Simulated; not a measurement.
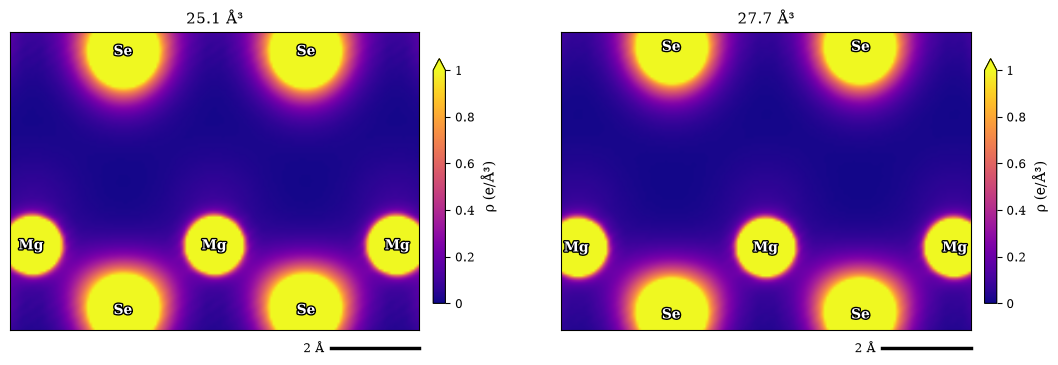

MgSe. The valence electron density of cells scaled evenly to different volumes (given per atom above each panel), on the (101̄) plane of each (indices in the axes of the cell below), at one length scale and on one colour scale.

A structure from a database of computed crystals, not necessarily the ambient phase.

The calculation used an electronic-structure code, Kohn-Sham DFT of a periodic cell, PBE, built-in PAW.

The density is the valence pseudo-density of a PAW calculation; it isn't the true density close to the nuclei.

The largest cell:

```yaml
crystal:
  lattice:
    - [0.00000, 3.02716, 3.02716]
    - [3.02716, 0.00000, 3.02716]
    - [3.02716, 3.02716, 0.00000]
  atoms:
    - { symbol: Se, position: [0.75000, 0.75000, 0.75000] }
    - { symbol: Mg, position: [0.00000, 0.00000, 0.00000] }
```

| volume (Å³/atom) | Mg–Se contact in the plane (Å) | ρ at its midpoint (e/Å³) | pressure (GPa) | gap on the mesh (eV) | 
| --- | --- | --- | --- | --- |
| 25.12 | 2.536 | 0.366 | 3.6 | 2.85 | 
| 27.22 | 2.605 | ? | ? | ? | 
| 27.74 | 2.622 | 0.321 | −1.2 | 2.42 | 

Question: Estimate the missing row, and compare with the calculation.

Answer: Over the known rows ln ρ falls by 1.53 per Å of Mg–Se distance (the line through the two), which gives 0.329 e/Å³ at 2.605 Å; the calculation gives 0.330 e/Å³. For the pressure, a straight line in volume between the neighbouring rows gives −0.2 GPa; the calculation gives −0.5. For the gap on the mesh, a straight line in volume between the neighbouring rows gives 2.51 eV; the calculation gives 2.50.

Run times: 3 timed runs behind this (PBE single point; inputs of 2 atoms) took 1.4 s of wall time each, on 2 threads of Arm Neoverse V2. Launch command: `dft run input.yaml --threads 2 --pin off --max-ram 5120MiB --backend cpu --events-out ev --progress --plain --runs-dir out`. The hosts were shared, so the times are rough. The program was a development build.
